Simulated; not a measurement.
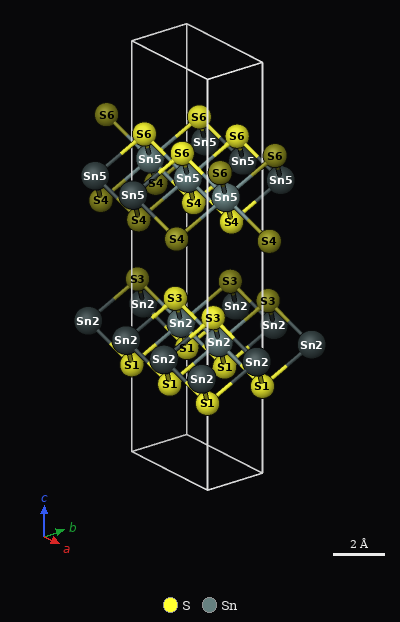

*The structure as given in the input (ball-and-stick view of the 2 × 1 repeat of the cell, with the vacuum cut short, seen slightly off an axis; neighbours outside the cell are drawn fainter; atoms are numbered from 1 in the order of the input). An atom can appear more than once, as a periodic image.*

Near neighbours in the periodic cell (some may lie outside the picture): S has 3 Sn at 2.58 Å; Sn has 6 S at 2.58 Å.

SnS₂: geometry relaxation (part 1 of 2)

- system: SnS₂ (slab, 6 atoms in the cell)
- method: DFT PBE+D3(BJ), scalar-relativistic, plane waves, PAW, no spin polarisation

The structure derives from a Materials Project entry. The input holds or restrains some coordinates. Forces given for the steps count only the free coordinates. Figures and captions count atoms from 1; the log counts them from 0 in places.

Input:
```yaml
crystal:
  lattice:
    - [3.6646491387, 0.0, 0.0]
    - [-1.8323245694, 3.1736792501, 0.0]
    - [0.0, 0.0, 23.4365428996]
  atoms:
    - { symbol: S, position: [0.0, 0.0, 0.1920078409] }
    - { symbol: Sn, position: [0.3333333333, 0.6666666667, 0.2553279532] }
    - { symbol: S, position: [0.6666666667, 0.3333333333, 0.3186138358] }
    - { symbol: S, position: [0.6666666667, 0.6666666667, 0.4735419714] }
    - { symbol: Sn, position: [1.0, 1.3333333333, 0.5368278947] }
    - { symbol: S, position: [1.3333333333, 1.0, 0.6001511353] }
basis:
  ecutwfc: 420
kpoints:
  mp_grid: { grid: [9, 9, 1] }
hamiltonian:
  xc: pbe
  dispersion: d3bj
scf:
  occupations: { method: gaussian, width: 0.05 }
output:
  forces: true
  eigenvalues: true
relax:
  adjacent_minimum: "off"
  f_tol: 0.003
  max_steps: 20
  constraints: [{ site: 0 }, { sites: [1, 2, 3, 4, 5], fix: xy }]
efield:
  axis: 3
  dipole_correction: true
  ramp_width: 0.04
```

Run as:
```bash
dft run input.yaml --threads 4 --pin off --max-ram 12288MiB --backend cpu --events-out ev --progress --plain --runs-dir out
```

Log:
```
Engine: dft, aarch64-unknown-linux-gnu
Pseudopotentials: kind: paw
Pseudopotential: S, paw, valence charge 6, recommended cutoff 420 eV (normal), S.paw
Pseudopotential: Sn, paw, valence charge 14, recommended cutoff 420 eV (normal), Sn.paw
Functional definition: PBE
  parameter kappa = 0.804
  parameter beta = 0.06672455060314922
  exchange = pbe_x(kappa = kappa, mu = beta*pi^2/3)
  correlation = pbe_c(beta = beta)
Crystal: 6 atoms, lattice volume = 272.577 Å³
Basis set: ecut = 420 eV, 5287 PW (Γ), exchange–correlation on 50×50×320 points (8 copies of the dense FFT grid, shifted against one another)
Bands: 32, of which v1, the nominal top of the filled ones, is band 26 counted from 1 (25 counted from 0)
Symmetry: 1 space group operations
k-points: 41 of 81 (time reversal used)
Non-local potential: S, projectors of the file, l = 0: 2, l = 1: 2, l = 2: 2
Non-local potential: Sn, projectors of the file, l = 0: 2, l = 1: 2, l = 2: 2, l = 3: 2
PAW form: soft (Blöchl's): semilocal exchange-correlation on the pseudo side does not see the compensation charge
PAW one-centre angular grid: S, 110 points (default); XC on 64 Gauss nodes
PAW one-centre angular grid: Sn, 590 points (default); XC on 64 Gauss nodes
Initial density: superposition of atomic densities (neutral atoms: chi_scale 0, normalization atom), corrected by the library's trained network
Initial wavefunctions: pseudopotential atomic-orbital guess
Functional: x = pbe(κ = 0.804, μ = 0.2195149727645171), c = pbe(β = 0.06672455060314922)
SCF iter   1: F=—  HF=-15660.493418 eV  |F-HF|=—  |Δ(HF+E_count)|=         —  Δρ=1.06e-3  dr2=4.16e-3  ethr=1.77e-3  p=-0.000 e·Å  D=-8.77e-6 V/Å  ΔV_dip=0.00 eV  dr2_dipole=1.15e-8  V_vac-E_F(+/−)=5.82/5.82 eV  ⟨swp⟩=11.5  Hψ=8036  notcnv=0
efield: sawtooth ramp at fractional position 0.8761 (placed from the atoms, in the widest stretch of the axis that holds none; the zero of the levels goes with the place), width 0.0400; the density the first Hamiltonian is built on has a dipole p = -0.000 e·Å; the dipole correction subtracts the counter field D = -8.77e-6 V/Å, which shifts the + side's vacuum level by +0.00 eV against the − side's; the planar-averaged density in the ramp window peaks in size at 3.8e-5 e/Å³
preconditioner: auto → Resta (q_TF=auto, 2.070 Å⁻¹)  ε∞=2.1  [insulator: Δε(μ)=1.533 eV  Ē_g=15.478 eV  σ=0.050 eV  W_gap=1.00  n_scr=44 (ndim 8)  ℏωp=16.2 eV  f_vac=0.471  D(μ)=0.00/eV (n_scr^D=0)  ε∞_Penn≈2.1  vacuum switching on, ρ_ref=1.7e-2 e/Å³]
SCF iter   2: F=—  HF=-15660.490885 eV  |F-HF|=—  |Δ(HF+E_count)|=   2.53e-3  Δρ=5.30e-4  dr2=9.13e-4  ethr=8.00e-6  p=0.000 e·Å  D=2.93e-5 V/Å  ΔV_dip=-0.00 eV  dr2_dipole=4.82e-8  V_vac-E_F(+/−)=5.93/5.93 eV  ⟨swp⟩=2.1  Hψ=2778  notcnv=0  defer=47
SCF iter   3: F=—  HF=-15660.491520 eV  |F-HF|=—  |Δ(HF+E_count)|=   6.35e-4  Δρ=2.87e-4  dr2=1.00e-3  ethr=1.76e-6  p=-0.000 e·Å  D=-5.07e-5 V/Å  ΔV_dip=0.00 eV  dr2_dipole=1.31e-7  V_vac-E_F(+/−)=5.95/5.95 eV  ⟨swp⟩=2.9  Hψ=2359  notcnv=0  defer=47
SCF iter   4: F=—  HF=-15660.491722 eV  |F-HF|=—  |Δ(HF+E_count)|=   2.02e-4  Δρ=1.46e-4  dr2=2.44e-4  ethr=1.76e-6  p=0.000 e·Å  D=1.55e-5 V/Å  ΔV_dip=-0.00 eV  dr2_dipole=3.87e-8  V_vac-E_F(+/−)=5.99/5.99 eV  ⟨swp⟩=2.0  Hψ=1519  notcnv=0  defer=47
SCF iter   5: F=—  HF=-15660.491759 eV  |F-HF|=—  |Δ(HF+E_count)|=   3.64e-5  Δρ=5.95e-5  dr2=1.03e-5  ethr=4.68e-7  p=-0.000 e·Å  D=-7.18e-6 V/Å  ΔV_dip=0.00 eV  dr2_dipole=1.19e-10  V_vac-E_F(+/−)=5.99/5.99 eV  ⟨swp⟩=2.0  Hψ=1468  notcnv=0  defer=47
SCF iter   6: F=—  HF=-15660.491848 eV  |F-HF|=—  |Δ(HF+E_count)|=   8.96e-5  Δρ=1.34e-5  dr2=1.14e-6  ethr=1.97e-8  p=0.000 e·Å  D=2.83e-6 V/Å  ΔV_dip=-0.00 eV  dr2_dipole=7.65e-9  V_vac-E_F(+/−)=5.99/5.99 eV  ⟨swp⟩=2.0  Hψ=2304  notcnv=0  defer=47
SCF iter   7: F=-15660.491848 eV  HF=-15660.491848 eV  |F-HF|=3.97e-8  |Δ(HF+E_count)|=   1.87e-7  Δρ=4.57e-6  dr2=8.72e-8  ethr=4.33e-10  p=-0.000 e·Å  D=-1.86e-5 V/Å  ΔV_dip=0.00 eV  dr2_dipole=6.45e-9  V_vac-E_F(+/−)=6.00/6.00 eV  ⟨swp⟩=13.4  Hψ=6631  notcnv=0
SCF 1 converged in 7 iterations: F = -15660.491848 eV  dr2 = 8.72e-8
  greatest PAW one-centre occupation: 0.993 electrons in one spin orbital (limit 2), on the Sn atom at site 1 (counted from 0), in its partial waves of l = 2
relax step   1: F+E_penalty+E_count = -15660.49184815 eV  Δ(F+E_penalty+E_count) = +0.000e0 eV  max|allowed force component| = 4.506e-2 eV/Å  Δτ_max = 0.0000 Å  (7 SCF iters, dr2 threshold 2.25e-7 eV, accepted)
Initial density: handed on by an earlier stage of this run
Initial wavefunctions: those handed on with the density
iter 1 solved again at ethr=1.93e-4 eV; its pass at ethr=3.10e-3 eV (dr2=1.00e-1 eV) is discarded
SCF iter   1: F=—  HF=-15660.521743 eV  |F-HF|=—  |Δ(HF+E_count)|=         —  Δρ=8.03e-3  dr2=1.02e-1  ethr=1.93e-4  p=-0.000 e·Å  D=-1.86e-5 V/Å  ΔV_dip=0.00 eV  dr2_dipole=2.03e-3  V_vac-E_F(+/−)=6.01/6.01 eV  ⟨swp⟩=1.7  Hψ=6614  notcnv=0  defer=73
efield: sawtooth ramp at fractional position 0.8761 (handed on by an earlier solve), width 0.0400; the density the first Hamiltonian is built on has a dipole p = -0.000 e·Å; the dipole correction subtracts the counter field D = -1.86e-5 V/Å, which shifts the + side's vacuum level by +0.00 eV against the − side's; the planar-averaged density in the ramp window peaks in size at 7.9e-8 e/Å³
preconditioner: auto → Resta (q_TF=auto, 2.070 Å⁻¹)  ε∞=2.1  [insulator: Δε(μ)=1.484 eV  Ē_g=15.478 eV  σ=0.050 eV  W_gap=1.00  n_scr=44 (ndim 8)  ℏωp=16.2 eV  f_vac=0.470  D(μ)=0.00/eV (n_scr^D=0)  ε∞_Penn≈2.1  vacuum switching on, ρ_ref=1.7e-2 e/Å³]
SCF iter   2: F=—  HF=-15660.507485 eV  |F-HF|=—  |Δ(HF+E_count)|=   1.43e-2  Δρ=3.78e-3  dr2=4.10e-2  ethr=1.93e-4  p=0.019 e·Å  D=1.27e-2 V/Å  ΔV_dip=-0.30 eV  dr2_dipole=5.44e-3  V_vac-E_F(+/−)=5.76/6.06 eV  ⟨swp⟩=2.7  Hψ=1780  notcnv=0  defer=73
SCF iter   3: F=—  HF=-15660.508338 eV  |F-HF|=—  |Δ(HF+E_count)|=   8.52e-4  Δρ=2.74e-3  dr2=5.36e-2  ethr=7.89e-5  p=-0.017 e·Å  D=-1.11e-2 V/Å  ΔV_dip=0.26 eV  dr2_dipole=1.08e-2  V_vac-E_F(+/−)=6.18/5.92 eV  ⟨swp⟩=3.0  Hψ=1965  notcnv=0  defer=73
SCF iter   4: F=—  HF=-15660.501608 eV  |F-HF|=—  |Δ(HF+E_count)|=   6.73e-3  Δρ=3.00e-4  dr2=2.19e-4  ethr=7.89e-5  p=0.002 e·Å  D=1.17e-3 V/Å  ΔV_dip=-0.03 eV  dr2_dipole=3.76e-5  V_vac-E_F(+/−)=5.99/6.02 eV  ⟨swp⟩=2.1  Hψ=1687  notcnv=0  defer=73
SCF iter   5: F=—  HF=-15660.501753 eV  |F-HF|=—  |Δ(HF+E_count)|=   1.45e-4  Δρ=1.80e-4  dr2=4.06e-4  ethr=4.21e-7  p=-0.001 e·Å  D=-6.10e-4 V/Å  ΔV_dip=0.01 eV  dr2_dipole=8.16e-5  V_vac-E_F(+/−)=6.01/6.00 eV  ⟨swp⟩=2.3  Hψ=2491  notcnv=0  defer=73
SCF iter   6: F=—  HF=-15660.501707 eV  |F-HF|=—  |Δ(HF+E_count)|=   4.60e-5  Δρ=8.21e-5  dr2=3.54e-5  ethr=4.21e-7  p=0.001 e·Å  D=7.81e-4 V/Å  ΔV_dip=-0.02 eV  dr2_dipole=3.78e-6  V_vac-E_F(+/−)=6.00/6.02 eV  ⟨swp⟩=2.0  Hψ=1538  notcnv=0  defer=73
SCF iter   7: F=—  HF=-15660.501709 eV  |F-HF|=—  |Δ(HF+E_count)|=   2.14e-6  Δρ=2.47e-5  dr2=2.39e-6  ethr=6.81e-8  p=0.001 e·Å  D=5.91e-4 V/Å  ΔV_dip=-0.01 eV  dr2_dipole=1.08e-8  V_vac-E_F(+/−)=6.00/6.01 eV  ⟨swp⟩=2.1  Hψ=1747  notcnv=0  defer=73
iter 8 did not close the SCF: its close was put off until two iterations running show no level that it waits for move by more than its bar (scf_convergence_deferred on its scf_iter line)
SCF iter   8: F=-15660.501709 eV  HF=-15660.501709 eV  |F-HF|=1.00e-8  |Δ(HF+E_count)|=   1.07e-7  Δρ=5.63e-6  dr2=9.47e-8  ethr=2.44e-10  p=0.001 e·Å  D=6.03e-4 V/Å  ΔV_dip=-0.01 eV  dr2_dipole=3.00e-11  V_vac-E_F(+/−)=6.00/6.01 eV  ⟨swp⟩=11.7  Hψ=7495  notcnv=0
iter 9 did not close the SCF: its close was put off until two iterations running show no level that it waits for move by more than its bar (scf_convergence_deferred on its scf_iter line)
SCF iter   9: F=-15660.501709 eV  HF=-15660.501709 eV  |F-HF|=2.54e-9  |Δ(HF+E_count)|=   3.75e-8  Δρ=1.84e-6  dr2=1.14e-8  ethr=1.82e-10  p=0.001 e·Å  D=5.92e-4 V/Å  ΔV_dip=-0.01 eV  dr2_dipole=2.30e-10  V_vac-E_F(+/−)=6.00/6.01 eV  ⟨swp⟩=2.9  Hψ=4721  notcnv=0
SCF iter  10: F=-15660.501709 eV  HF=-15660.501709 eV  |F-HF|=1.47e-10  |Δ(HF+E_count)|=   1.91e-9  Δρ=4.78e-7  dr2=6.97e-10  ethr=2.19e-11  p=0.001 e·Å  D=5.90e-4 V/Å  ΔV_dip=-0.01 eV  dr2_dipole=1.77e-12  V_vac-E_F(+/−)=6.00/6.01 eV  ⟨swp⟩=2.0  Hψ=4026  notcnv=0
SCF 2 converged in 10 iterations: F = -15660.501709 eV  dr2 = 6.97e-10
  greatest PAW one-centre occupation: 0.993 electrons in one spin orbital (limit 2), on the Sn atom at site 4 (counted from 0), in its partial waves of l = 2
relax step   2: F+E_penalty+E_count = -15660.50170932 eV  Δ(F+E_penalty+E_count) = -9.861e-3 eV  max|allowed force component| = 7.954e-2 eV/Å  Δτ_max = 0.1950 Å  (10 SCF iters, dr2 threshold 1.27e-7 eV, accepted)
SCF iter   1: F=—  HF=-15660.523006 eV  |F-HF|=—  |Δ(HF+E_count)|=         —  Δρ=7.95e-3  dr2=9.92e-2  ethr=1.98e-3  p=0.001 e·Å  D=5.90e-4 V/Å  ΔV_dip=-0.01 eV  dr2_dipole=1.47e-3  V_vac-E_F(+/−)=6.01/6.03 eV  ⟨swp⟩=6.1  Hψ=4855  notcnv=0  defer=56
efield: sawtooth ramp at fractional position 0.8761 (handed on by an earlier solve), width 0.0400; the density the first Hamiltonian is built on has a dipole p = 0.001 e·Å; the dipole correction subtracts the counter field D = 5.90e-4 V/Å, which shifts the + side's vacuum level by -0.01 eV against the − side's; the planar-averaged density in the ramp window peaks in size at 9.1e-8 e/Å³
preconditioner: auto → Resta (q_TF=auto, 2.070 Å⁻¹)  ε∞=2.1  [insulator: Δε(μ)=1.471 eV  Ē_g=15.499 eV  σ=0.050 eV  W_gap=1.00  n_scr=44 (ndim 8)  ℏωp=16.2 eV  f_vac=0.475  D(μ)=0.00/eV (n_scr^D=0)  ε∞_Penn≈2.1  vacuum switching on, ρ_ref=1.7e-2 e/Å³]
SCF iter   2: F=—  HF=-15660.510883 eV  |F-HF|=—  |Δ(HF+E_count)|=   1.21e-2  Δρ=3.88e-3  dr2=3.65e-2  ethr=1.91e-4  p=0.017 e·Å  D=1.14e-2 V/Å  ΔV_dip=-0.27 eV  dr2_dipole=4.16e-3  V_vac-E_F(+/−)=5.81/6.07 eV  ⟨swp⟩=2.4  Hψ=1908  notcnv=0  defer=74
SCF iter   3: F=—  HF=-15660.511800 eV  |F-HF|=—  |Δ(HF+E_count)|=   9.16e-4  Δρ=2.59e-3  dr2=4.96e-2  ethr=7.02e-5  p=-0.017 e·Å  D=-1.12e-2 V/Å  ΔV_dip=0.26 eV  dr2_dipole=1.07e-2  V_vac-E_F(+/−)=6.19/5.92 eV  ⟨swp⟩=3.0  Hψ=1911  notcnv=0  defer=74
SCF iter   4: F=—  HF=-15660.505636 eV  |F-HF|=—  |Δ(HF+E_count)|=   6.16e-3  Δρ=3.36e-4  dr2=3.48e-4  ethr=7.02e-5  p=0.002 e·Å  D=1.28e-3 V/Å  ΔV_dip=-0.03 eV  dr2_dipole=7.92e-5  V_vac-E_F(+/−)=6.01/6.04 eV  ⟨swp⟩=2.1  Hψ=1678  notcnv=0  defer=74
SCF iter   5: F=—  HF=-15660.505814 eV  |F-HF|=—  |Δ(HF+E_count)|=   1.78e-4  Δρ=2.18e-4  dr2=7.75e-4  ethr=6.70e-7  p=-0.002 e·Å  D=-1.40e-3 V/Å  ΔV_dip=0.03 eV  dr2_dipole=1.62e-4  V_vac-E_F(+/−)=6.03/6.00 eV  ⟨swp⟩=2.1  Hψ=2366  notcnv=0  defer=74
SCF iter   6: F=—  HF=-15660.505725 eV  |F-HF|=—  |Δ(HF+E_count)|=   8.88e-5  Δρ=8.20e-5  dr2=8.16e-5  ethr=6.70e-7  p=0.001 e·Å  D=4.85e-4 V/Å  ΔV_dip=-0.01 eV  dr2_dipole=4.78e-6  V_vac-E_F(+/−)=6.02/6.03 eV  ⟨swp⟩=2.0  Hψ=1554  notcnv=0  defer=74
SCF iter   7: F=—  HF=-15660.505714 eV  |F-HF|=—  |Δ(HF+E_count)|=   1.13e-5  Δρ=2.90e-5  dr2=1.94e-6  ethr=1.57e-7  p=0.000 e·Å  D=2.28e-4 V/Å  ΔV_dip=-0.01 eV  dr2_dipole=1.06e-7  V_vac-E_F(+/−)=6.02/6.03 eV  ⟨swp⟩=2.0  Hψ=1657  notcnv=0  defer=74
SCF iter   8: F=-15660.505715 eV  HF=-15660.505715 eV  |F-HF|=9.89e-8  |Δ(HF+E_count)|=   8.05e-7  Δρ=8.64e-6  dr2=1.75e-7  ethr=7.60e-10  p=0.000 e·Å  D=3.04e-4 V/Å  ΔV_dip=-0.01 eV  dr2_dipole=1.42e-8  V_vac-E_F(+/−)=6.02/6.03 eV  ⟨swp⟩=12.8  Hψ=7083  notcnv=0
SCF 3 converged in 8 iterations: F = -15660.505715 eV  dr2 = 1.75e-7
relax step   3: F+E_penalty+E_count = -15660.50571470 eV  Δ(F+E_penalty+E_count) = -4.005e-3 eV  max|allowed force component| = 4.176e-2 eV/Å  Δτ_max = 0.1951 Å  (8 SCF iters, dr2 threshold 3.95e-7 eV, accepted)
```

Cost: a run of the PBE+D3(BJ) relaxation behind this (6 atoms in its input) took 42 s of wall time on 4 threads of Intel Xeon Platinum 8259CL (Skylake/Cascade Lake), with a peak memory of 0.8 GiB. The host was shared, so the time is rough. The program was a development build.
